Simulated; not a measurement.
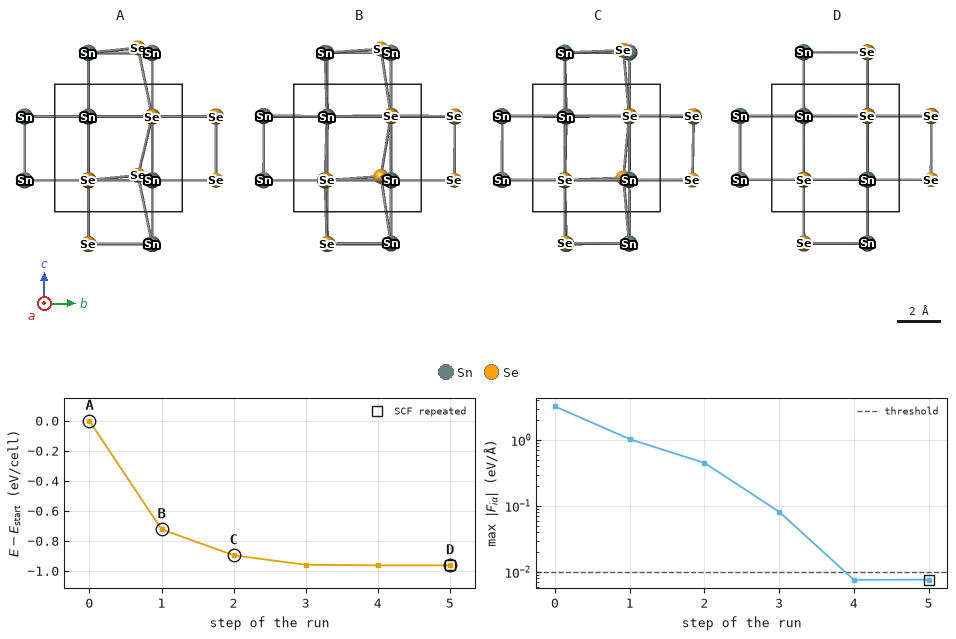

Frames of a relaxation of crystalline SnSe (set up in P1), marked on the history of the run. A ball-and-stick model of the cell of the calculation, seen along the a axis.

All numbers below come from DFT PBE+D3(BJ), scalar-relativistic, plane waves, PAW. Settings: plane-wave cutoff 420 eV; k-point mesh 4 × 4 × 4; occupations gaussian; smearing width 0.03 eV; no spin polarisation; atoms relaxed in a fixed cell; force threshold 0.01 eV/Å; at most 80 steps.

### What happens along the run?

A Se atom moves most: 0.65 Å along [1 3 −1]. By element the largest moves are Se 0.65 Å, Sn 0.09 Å. The lattice vectors keep their values. Some distances before and after: Se–Sn 3.666 → 2.992 Å, Se–Sn 2.348 → 2.979 Å, Se–Sn 3.320 → 2.988 Å, Se–Sn 3.299 → 2.988 Å. New near contacts form: Se–Sn (3.67 → 2.99 Å). Among the angles between lasting bonds that change: Sn–Se–Sn 108.5° → 90.3°, Se–Sn–Se 76.4° → 89.8°, Se–Sn–Se 103.6° → 90.3°. The space group (tolerance 0.01 Å) goes from P1 (No. 1) to P4mm (No. 99). The energy falls by 0.962 eV per cell of the calculation in 4 accepted moves (5 points after the start). Largest force component: 3.2 eV/Å at the start, 0.0077 eV/Å at the end. 1 step only repeated the SCF at the same geometry. The run took 3.9 min on 1 thread of AMD EPYC 7R43 64-Core Processor (Zen 3), on a shared host, peak memory 0.73 GiB. From step 0 to 1: a Se atom moves most (0.19 Å), energy −0.722 eV per cell of the calculation. From step 1 to 2: a Se atom moves most (0.19 Å), energy −0.173 eV per cell of the calculation. From step 2 to 5: a Se atom moves most (0.26 Å), energy −67.0 meV per cell of the calculation.
